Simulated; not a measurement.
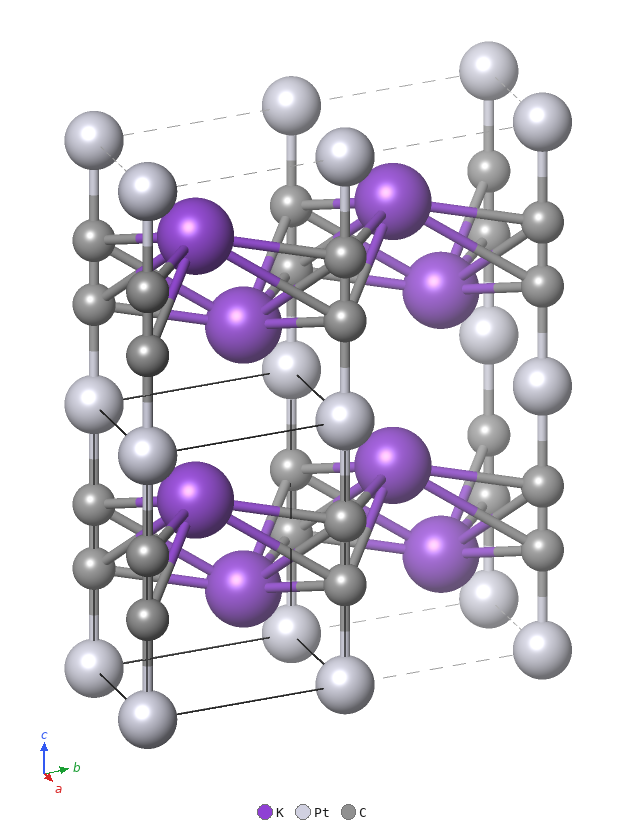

Structure drawing (ball-and-stick), viewed slightly off an axis. A block of 1×2×2 cells is shown, with one conventional unit cell in solid outline.

K2PtC2, space group P-3m1 (No. 164), a = 5.12 Å, b = 5.12 Å, c = 5.22 Å, α = 90.00°, β = 90.00°, γ = 120.00°.

Method used: DFT, HSE06, plane waves, PAW. It ran with 420 eV cutoff, 6×6×2 k-mesh, no spin polarisation.

Is the electronic structure metallic or gapped?

A semiconductor at this level, with a gap of 1.69 eV, indirect; the smallest direct gap is 1.73 eV.

What is the pressure at this volume?

The computed pressure is 1.3 GPa (compressed: it would expand). The stress isn't hydrostatic: its largest component is 3.2 GPa in size.

Provenance: a structure listed in the Materials Project. Earlier steps of the study, as a rule a relaxation of our own, may have changed the cell and positions, so they can lie some per cent off the listed ones. It was the input of a calculation with the program.

At this level of theory the run's own cell isn't at rest (forces up to 2.1 eV/Å), so its distances can differ from those at equilibrium, the more so the softer the solid.

The HSE06 single point behind this (5 atoms in its input) took 44 s of wall time on 4 threads of Arm Neoverse N1, with a peak memory of 2.1 GiB. Command: `dft run input.yaml --threads 4 --pin off --max-ram 4608MiB --backend cpu --events-out ev --progress --plain --runs-dir out`. The host was shared, and the program was a development build.
